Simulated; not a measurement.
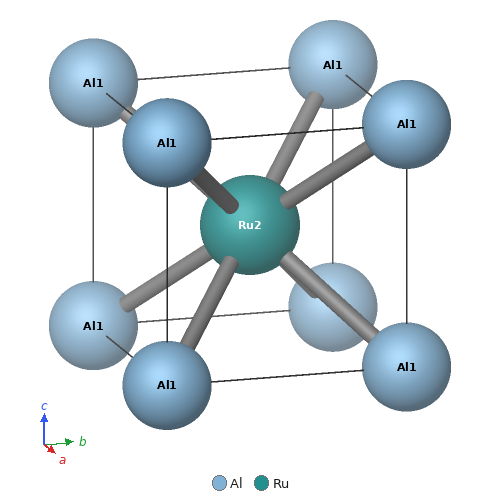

The system is AlRu (Pm-3m, No. 221; 2 atoms in the cell); the picture shows the reference structure. The cell is strained homogeneously, by one strain along x and y and another along z, with fractional coordinates fixed (x, y and z along the cube axes). The first coordinate is: strain along x and y; the second: strain along z. The scan uses a 5 × 5 grid. Energies are in meV/atom, from the lowest grid point. These are results of DFT PBE, scalar-relativistic, plane waves, PAW, not measurements. Settings: cutoff 420 eV, k-mesh 20×20×20, gaussian smearing 0.15 eV, no spin polarisation.

Its coordinates:

```xyz
2
Lattice="3.0041 0.0000 0.0000 0.0000 3.0041 0.0000 0.0000 0.0000 3.0041" Properties=species:S:1:pos:R:3 pbc="T T T"
Al    0.0000    0.0000    0.0000
Ru    1.5020    1.5020    1.5020
```

Range: strain along x and y from −3.0 to 3.0 %; strain along z from −3.0 to 3.0 %.

Q: Predict the map.

A: The lowest grid point is at strain along x and y = 0.0 %, strain along z = 0.0 %. It is the only kind of minimum in the scanned range. The highest grid point, strain along x and y = −3.0 %, strain along z = −3.0 %, lies 77.2 meV/atom above the lowest. Round the minimum the valley is strongly tilted: raising strain along x and y shifts the best value of strain along z downwards (coupling k₁₂/√(k₁₁k₂₂) about 0.6).

| strain along z ↓, strain along x and y → | −3.0 | −1.5 | 0.0 | 1.5 | 3.0 |
| --- | --- | --- | --- | --- | --- |
| 3.0 | 26.2 | 9.2 | 11.2 | 29.8 | 63.0 |
| 1.5 | 29.2 | 6.3 | 2.9 | 16.6 | 45.3 |
| 0.0 | 38.3 | 9.2 | 0.0 | 8.5 | 32.4 |
| −1.5 | 54.1 | 18.3 | 3.1 | 6.0 | 24.9 |
| −3.0 | 77.2 | 34.5 | 12.9 | 9.9 | 23.6 |

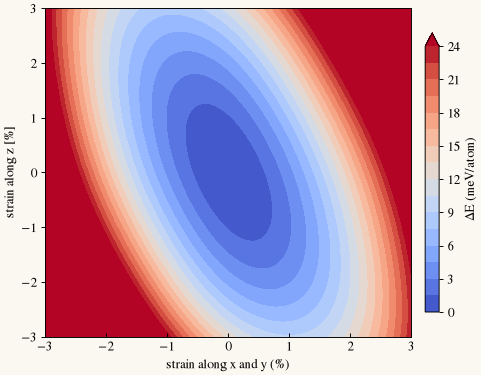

In the figure: filled contours, one colour for all values above the top of the scale. Between grid points the surface is interpolated.
